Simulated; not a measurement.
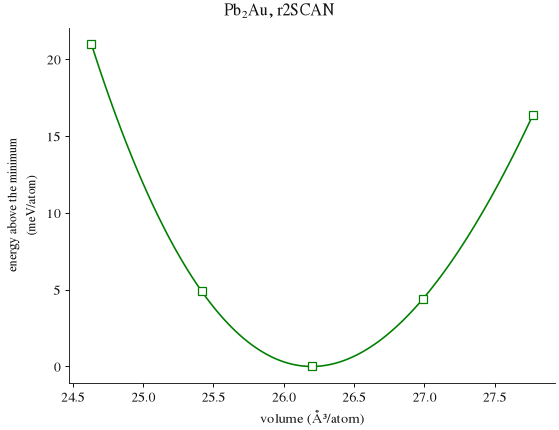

Plotted: energy above the minimum against volume for Pb₂Au, space group I4/mcm (No. 140).

The given structure:
```yaml
crystal:
  lattice:
    - [-3.70132, 3.70132, 2.86912]
    - [3.70132, -3.70132, 2.86912]
    - [3.70132, 3.70132, -2.86912]
  atoms:
    - { symbol: Pb, position: [0.15945, 0.65945, 0.81889] }
    - { symbol: Pb, position: [0.65945, 0.84055, 0.50000] }
    - { symbol: Pb, position: [0.84055, 0.34055, 0.18111] }
    - { symbol: Pb, position: [0.34055, 0.15945, 0.50000] }
    - { symbol: Au, position: [0.75000, 0.75000, 0.00000] }
    - { symbol: Au, position: [0.25000, 0.25000, 0.00000] }
```

Method: third-order Birch-Murnaghan fit to density functional energies at scaled volumes of the given relaxed cell, shape and atoms relaxed at each volume (as far as symmetry leaves them free); energies count from the fitted minimum; plane waves with PAW datasets, Γ-centred k mesh. Level: r2SCAN, no spin polarisation.

wave cutoff 500 eV; k mesh 8×8×8; occupations Gaussian; smearing width 0.1 eV.

From this curve and the settings, what does the calculation give for the pressure at the same points?

The pressure falls from 4.59 GPa at volume 24.632 Å³/atom to −3.13 GPa at 27.776 Å³/atom, and changes sign near 26.21 Å³/atom.

```csv
volume (Å³/atom),pressure (GPa)
24.632,4.59
25.418,2.08
26.204,0.01
26.990,-1.70
27.776,-3.13
```

Wall time of the runs with 6 atoms in the input, where recorded: r2SCAN fixed-volume relaxation (4 runs), 3.6 to 4.6 min each on one thread of Arm Neoverse V1; r2SCAN cell relaxation, 16 min on one thread of Intel Xeon at 2.5 GHz (Skylake/Cascade Lake). The times give a sense of scale, and aren't a controlled comparison. The hosts were shared, so the times are rough. The program was a development build.
